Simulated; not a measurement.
SnO2

```xyz
24
Lattice="9.3347 0.0000 0.0000 0.0000 3.2246 0.0000 0.0000 0.0000 11.3536" Properties=species:S:1:pos:R:3 pbc="T T T"
Sn    3.8519    2.4184    6.8428
Sn    0.8155    0.8061    1.1660
Sn    8.5192    2.4184   10.1875
Sn    5.4828    0.8061    4.5108
Sn    5.1568    0.8061   10.0254
Sn    4.1779    2.4184    1.3281
Sn    0.4894    0.8061    7.0049
Sn    8.8453    2.4184    4.3486
O     8.5971    2.4184    6.4857
O     0.7375    0.8061    4.8678
O     3.9298    2.4184   10.5446
O     5.4049    0.8061    0.8089
O     0.3133    2.4184    2.4284
O     9.0214    0.8061    8.9251
O     4.9806    2.4184    3.2484
O     4.3541    0.8061    8.1052
O     5.7473    2.4184    5.8251
O     3.5874    0.8061    5.5285
O     1.0799    2.4184   11.2053
O     8.2547    0.8061    0.1483
O     7.5102    0.8061    3.9987
O     1.8245    2.4184    7.3548
O     6.4918    2.4184    9.6755
O     2.8429    0.8061    1.6781
```

Space group Pnma; a cell that goes back to a database of computed crystals (as listed there, or changed since), not necessarily the ambient phase; not relaxed (largest force 0.6 eV/Å); computed pressure about −9 GPa in this cell.

The calculation used an electronic-structure code, DFT, LDA, plane-wave PAW, default files, scalar-relativistic, frozen cores.

The density is the valence pseudo-density of a PAW calculation; it isn't the true density close to the nuclei.

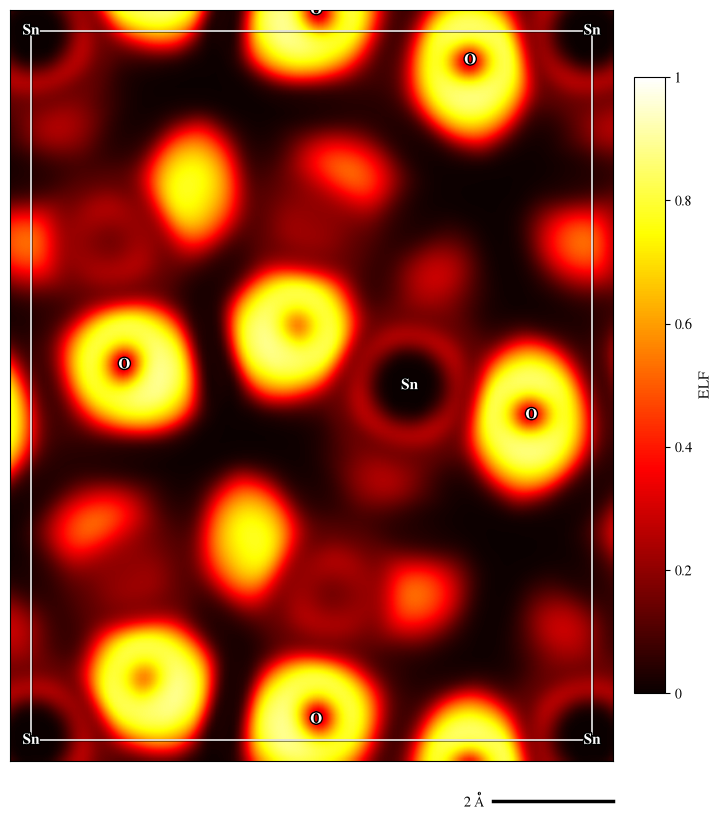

Figure 1. ELF on the (011̄) plane of the conventional cell.

Interpret the plot.

Answer.
- Atoms in the plane: Sn and O.
- Atoms just off the plane (Sn, 0.7 Å away and O, 0.3 Å away) can leave unmarked features too.
- Sn–O (2.09 Å): the ELF peaks at about 0.80 in the valence shell of O, 0.6 Å from its nucleus, and is about 0.25 at the midpoint (no localised pair shows between them).
- The ELF also peaks beside O, away from the bonds: lone-pair regions.

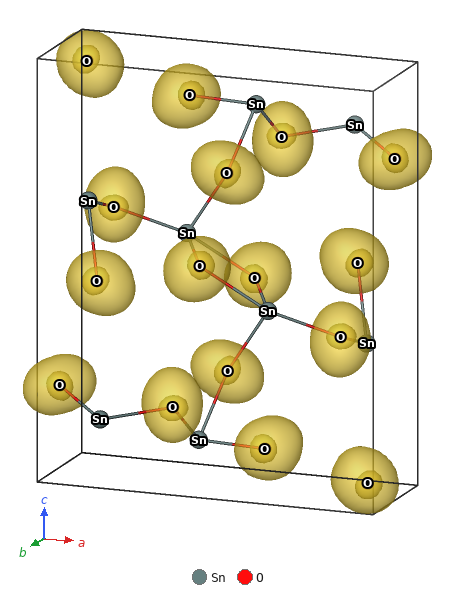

Figure 2. Isosurface of the ELF at 0.7 (yellow), seen at an oblique angle. Core shells and regions of very low density are left out. Sticks mark near contacts.

Describe the localisation domains.

Answer. The surface consists of 16 regions wrapped around O (the valence shell of each), counted in one cell of 24 atoms. Regions shared between cells count once.


Sn–O (2.08 Å): the ELF peaks at about 0.80 in the valence shell of O, 0.6 Å from its nucleus, and is about 0.25 at the midpoint (no localised pair shows between them). Sn–O (2.12 Å): the ELF peaks at about 0.80 in the valence shell of O, 0.6 Å from its nucleus, and is about 0.25 at the midpoint: no localised pair shows between them.

Does the calculation give a band gap?

Answer. It is gapped, with a Kohn–Sham gap of 1.1 eV on the k-point mesh (the band edges may lie off the mesh, which would make the gap smaller).

The run behind this (24 atoms in its input) took 46 s of wall time on one thread of Intel Xeon Platinum 8488C (Sapphire Rapids), with a peak memory of 0.86 GiB. The command was `dft run input.yaml --threads 1 --pin off --max-ram 3072MiB --backend cpu --events-out ev --progress --plain --runs-dir out`. The host was shared, and the program was a development build.
